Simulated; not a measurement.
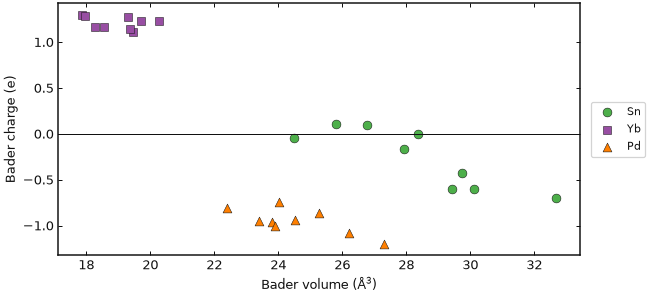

Bader charges of the atoms (positive: electrons lost), against the volumes of their basins.

Structure: YbSnPd (amorphous cell), 27 atoms in the cell.

DFT PBE, scalar-relativistic, plane waves, PAW, no spin polarisation, 2×2×2 k mesh, 420 eV cutoff.

Q: What are the charges by element?

A: The Bader charges are Yb from +1.11 to +1.30 e, Sn from −0.70 to +0.11 e and Pd from −1.20 to −0.74 e. Summed over the cell, Yb gives up most (10.9 e) and Pd takes most (8.6 e).

Q: Which atoms take the most room?

A: Sn has the largest basins, 28.4 Å³ on average, and Yb the smallest, 19.0 Å³.

Q: Are all Sn atoms alike?

A: The charges of the Sn atoms differ by up to 0.81 e, so they sit on unlike sites.

The atoms aren't at rest in this cell (largest force 0.5 eV/Å), so the relaxed material can differ. Spin-orbit coupling is left out, which matters for Yb.

Timing: the PBE single point behind this (27 atoms in its input) took 85 s (wall time) on 8 threads of Arm Neoverse V1, with a peak memory of 7.9 GiB. The host was shared, and the program was a development build.
